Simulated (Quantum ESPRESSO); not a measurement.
**Energy of Cu3Pd along an even scaling of the cell**

System: Cu3Pd (Pm-3m, 4 atoms in the cell).
Method: Kohn-Sham DFT of a periodic cell, PBEsol, GBRV 1.5 PBEsol, no spin polarisation (Quantum ESPRESSO 7.5).

The 7 runs differ only in the geometry, by an even scaling of the cell at fixed fractional positions. The structure derives from an entry of the Crystallography Open Database.

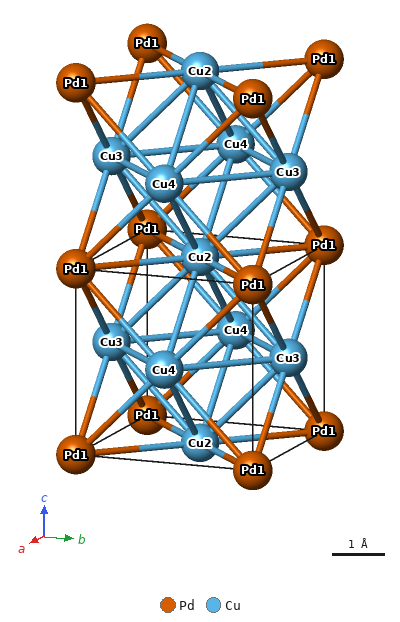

Figure 1. The structure of run 4 (ball-and-stick view of the cell of the calculation, repeated 1 × 1 × 2, seen slightly off an axis; atoms are numbered from 1 in the order of the input).

### The input of run 4
```
&CONTROL
  calculation = 'scf'
  prefix = 'pwscf'
  outdir = './tmp'
  pseudo_dir = './pseudo'
  tprnfor = .true.
  tstress = .true.
  disk_io = 'low'
/
&SYSTEM
  ibrav = 0
  nat = 4
  ntyp = 2
  ecutwfc = 56
  ecutrho = 448
  nbnd = 48
  occupations = 'smearing'
  smearing = 'fd'
  degauss = 0.00367493
/
&ELECTRONS
  conv_thr = 8d-10
  electron_maxstep = 120
  mixing_beta = 0.5
/
ATOMIC_SPECIES
Pd   106.4200 pd_pbesol_v1.4.uspp.F.UPF
Cu    63.5460 cu_pbesol_v1.2.uspp.F.UPF
CELL_PARAMETERS angstrom
   3.6900000000    0.0000000000    0.0000000000
   0.0000000000    3.6900000000    0.0000000000
   0.0000000000    0.0000000000    3.6900000000
ATOMIC_POSITIONS crystal
Pd     0.0000000000    0.0000000000    0.0000000000
Cu     0.5000000000    0.5000000000    0.0000000000
Cu     0.5000000000    0.0000000000    0.5000000000
Cu     0.0000000000    0.5000000000    0.5000000000
K_POINTS automatic
7 7 7 0 0 0
```

### File pp_density.in of run 4
```
&INPUTPP
  prefix = 'pwscf'
  outdir = './tmp'
  filplot = 'density.dat'
  plot_num = 0
/
&PLOT
  nfile = 1
  filepp(1) = 'density.dat'
  iflag = 3
  output_format = 6
  fileout = 'density.cube'
/
```

### File pp_potential.in of run 4
```
&INPUTPP
  prefix = 'pwscf'
  outdir = './tmp'
  filplot = 'potential.dat'
  plot_num = 11
/
&PLOT
  nfile = 1
  filepp(1) = 'potential.dat'
  iflag = 3
  output_format = 6
  fileout = 'potential.cube'
/
```

Command:
```bash
OMP_NUM_THREADS=1 mpirun -n 2 pw.x -nk 2 -in pw.in > pw.out
OMP_NUM_THREADS=1 mpirun -n 1 pp.x -in pp_density.in > pp_density.out
OMP_NUM_THREADS=1 mpirun -n 1 pp.x -in pp_potential.in > pp_potential.out
```

Run 3 has the same physical settings and fractional positions; its lattice vectors (Å) are:
```
   3.665234    0.000000    0.000000
   0.000000    3.665234    0.000000
   0.000000    0.000000    3.665234
```

### Results, with one run withheld

| run | volume per atom (Å³) | free energy per atom, from the lowest run given (meV) | pressure (GPa) |
| --- | --- | --- | --- |
| 1 | 11.807 | 7.95 | 6.80 |
| 2 | 12.058 | 0.00 | 2.56 |
| 3 | 12.310 | ? | ? |
| 4 | 12.561 | 2.19 | −4.49 |
| 5 | 12.812 | 10.97 | −7.38 |
| 6 | 13.063 | 24.03 | −9.91 |
| 7 | 13.315 | 40.89 | −12.20 |

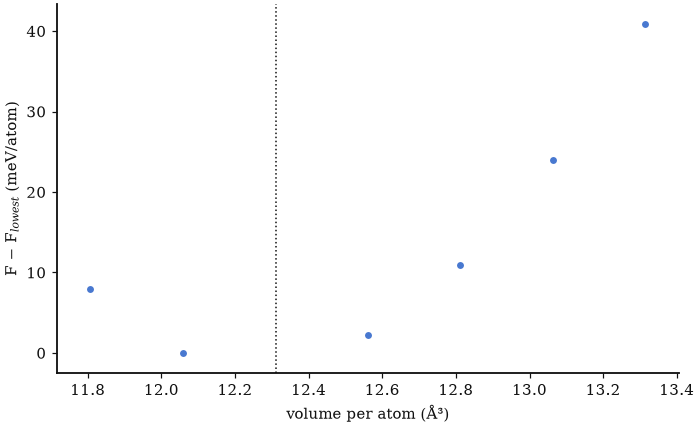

Figure 2. Free energy per atom of the runs given; the dotted line marks run 3.

What should run 3 give?

A cubic polynomial in V^(−2/3) (the Birch–Murnaghan form), fitted to the 6 runs given, misses them by at most 0.02 meV per atom. With x = V^(−2/3) − 0.18484 Å⁻², it reads F = 2.807 − 2793.2 x + 4.1694e+05 x² + 1.4266e+06 x³ (meV per atom). At run 3 it gives −1.68 meV per atom, and the run itself gives −1.69. The slope of the fit gives a pressure −dF/dV of −0.79 GPa there, and the run prints −1.17 GPa. The two needn't agree exactly: the fit is approximate, and the printed stress is taken on a finite basis. The fit has its minimum at 12.255 Å³ per atom, where V d²F/dV² gives 177 GPa: the bulk modulus at this level, since symmetry fixes the shape and the positions.

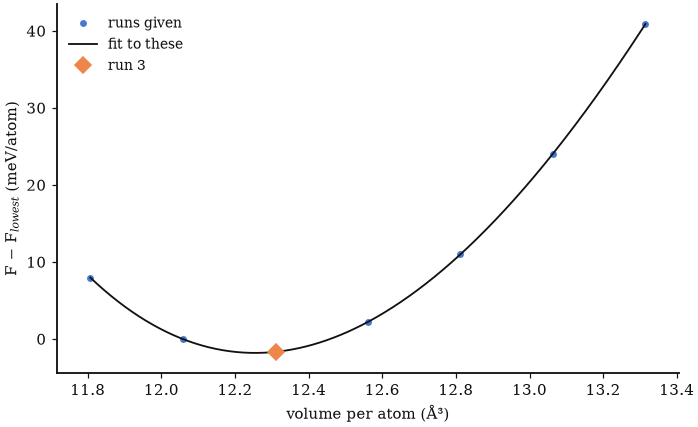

Figure 3. The fit and the withheld run.

### Some lines of the output (run 3)
```
[...]
     total energy              =   -1409.20244589 Ry
     total energy              =   -1409.20676082 Ry
     total energy              =   -1409.20897581 Ry
     total energy              =   -1409.20906992 Ry
     total energy              =   -1409.20908287 Ry
     total energy              =   -1409.20908663 Ry
     total energy              =   -1409.20908753 Ry
     total energy              =   -1409.20908758 Ry
     total energy              =   -1409.20908759 Ry
     the Fermi energy is    16.9752 ev
!    total energy              =   -1409.20908759 Ry
     The total energy is F=E-TS. E is the sum of the following terms:
     Computing stress (Cartesian axis) and pressure
          total   stress  (Ry/bohr**3)                   (kbar)     P=      -11.67
```

Notes on the run: negative rho.

Timing: 7 timed runs behind this (PBEsol single point; inputs of 4 atoms) needed 49 to 65 s of wall time each (median 56 s), on 2 MPI ranks of AMD EPYC (Zen 3). The hosts were shared, so the times are rough.
